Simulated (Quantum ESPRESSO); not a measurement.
# Tl: 7 runs along one coordinate

System: Tl (Im-3m, 1 atom in the cell).
Method: Kohn-Sham DFT of a periodic cell, PBE, SSSP 1.3 efficiency PBE, no spin polarisation (Quantum ESPRESSO 7.5).

The 7 runs differ only in the geometry, by an even scaling of the cell at fixed fractional positions. The structure derives from a Materials Project entry.

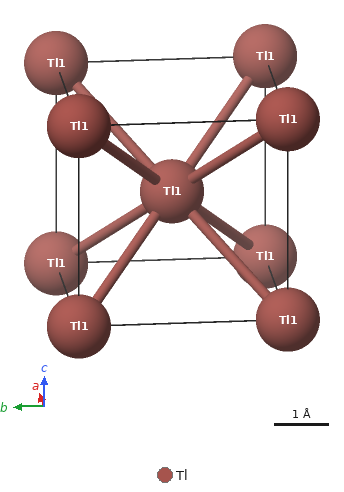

Figure 1. The structure of run 4 (ball-and-stick view of the cell 2 times as large as that of the calculation, set on its symmetry axes, seen at an oblique angle; atoms are numbered from 1 in the order of the input).

## The input of run 4
```
&CONTROL
  calculation = 'scf'
  prefix = 'pwscf'
  outdir = './tmp'
  pseudo_dir = './pseudo'
  tprnfor = .true.
  tstress = .true.
  disk_io = 'low'
/
&SYSTEM
  ibrav = 0
  nat = 1
  ntyp = 1
  ecutwfc = 55
  ecutrho = 440
  nbnd = 12
  occupations = 'smearing'
  smearing = 'fd'
  degauss = 0.00367493
/
&ELECTRONS
  conv_thr = 2d-10
  electron_maxstep = 120
  mixing_beta = 0.5
/
ATOMIC_SPECIES
Tl   204.3800 Tl_pbe_v1.2.uspp.F.UPF
CELL_PARAMETERS angstrom
  -1.9559951735    1.9559951735    1.9559951735
   1.9559951735   -1.9559951735    1.9559951735
   1.9559951735    1.9559951735   -1.9559951735
ATOMIC_POSITIONS crystal
Tl     0.0000000000    0.0000000000    0.0000000000
K_POINTS automatic
10 10 10 0 0 0
```

## File pp_density.in of run 4
```
&INPUTPP
  prefix = 'pwscf'
  outdir = './tmp'
  filplot = 'density.dat'
  plot_num = 0
/
&PLOT
  nfile = 1
  filepp(1) = 'density.dat'
  iflag = 3
  output_format = 6
  fileout = 'density.cube'
/
```

## File pp_potential.in of run 4
```
&INPUTPP
  prefix = 'pwscf'
  outdir = './tmp'
  filplot = 'potential.dat'
  plot_num = 11
/
&PLOT
  nfile = 1
  filepp(1) = 'potential.dat'
  iflag = 3
  output_format = 6
  fileout = 'potential.cube'
/
```

Command:
```bash
OMP_NUM_THREADS=1 pw.x -in pw.in > pw.out
OMP_NUM_THREADS=1 pp.x -in pp_density.in > pp_density.out
OMP_NUM_THREADS=1 pp.x -in pp_potential.in > pp_potential.out
```

Lattice vectors (Å) and fractional positions of run 4:
```
  -1.955995    1.955995    1.955995
   1.955995   -1.955995    1.955995
   1.955995    1.955995   -1.955995
Tl  0.000000  0.000000  0.000000
```

Run 3 has the same physical settings and fractional positions; its lattice vectors (Å) are:
```
  -1.942867    1.942867    1.942867
   1.942867   -1.942867    1.942867
   1.942867    1.942867   -1.942867
```

## Results, with one run withheld

```csv
run,volume per atom (Å³),"free energy per atom, from the lowest run given (meV)",pressure (GPa)
1,28.138,33.76,3.45
2,28.737,21.18,2.53
3,29.335,?,?
4,29.934,5.49,0.99
5,30.533,1.60,0.34
6,31.131,0.00,−0.23
7,31.730,0.45,−0.73
```

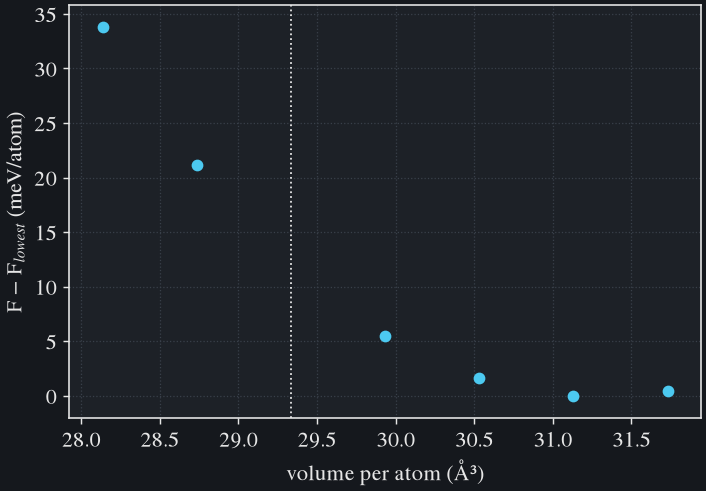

Figure 2. Free energy per atom of the runs given; the dotted line marks run 3.

Estimate the energy of run 3 from the others.

A cubic polynomial in V^(−2/3) (the Birch–Murnaghan form), fitted to the 6 runs given, misses them by at most 0.02 meV per atom. With x = V^(−2/3) − 0.10360 Å⁻², it reads F = 5.014 + 3525.5 x + 6.2255e+05 x² + 3.4888e+06 x³ (meV per atom). At run 3 it gives 11.90 meV per atom, and the run itself gives 11.88. The slope of the fit gives a pressure −dF/dV of 2.09 GPa there, and the run prints 1.70 GPa. The two needn't agree exactly: the fit is approximate, and the printed stress carries an error of its own. The fit has its minimum at 31.295 Å³ per atom, where V d²F/dV² gives 27.3 GPa: the bulk modulus at this level, since symmetry fixes the shape and the positions.

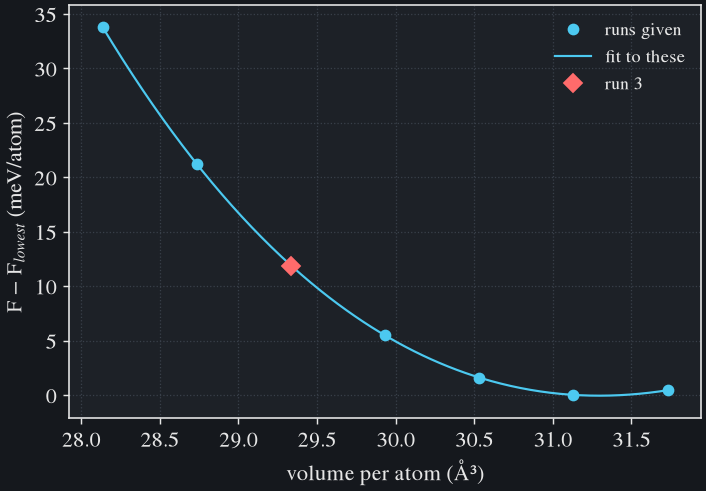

Figure 3. The fit and the withheld run.

## Some lines of the output (run 3)
```
[...]
     number of k points=    47  Fermi-Dirac smearing, width (Ry)=  0.0037
     total energy              =    -144.96511853 Ry
     total energy              =    -144.96608220 Ry
     total energy              =    -144.96613827 Ry
     total energy              =    -144.96614421 Ry
     total energy              =    -144.96614666 Ry
     total energy              =    -144.96614689 Ry
     total energy              =    -144.96614696 Ry
     total energy              =    -144.96614697 Ry
     the Fermi energy is    10.3173 ev
!    total energy              =    -144.96614697 Ry
     The total energy is F=E-TS. E is the sum of the following terms:
     Computing stress (Cartesian axis) and pressure
          total   stress  (Ry/bohr**3)                   (kbar)     P=       16.97
```

Notes on the run: negative rho. Spin–orbit coupling is left out, which matters for Tl.

Cost: 7 timed runs behind this (PBE single point) needed 13 to 17 s of wall time each (median 13 s), on one thread of Intel Xeon 6975P-C (Granite Rapids). The hosts were shared with other jobs, which can slow a run.
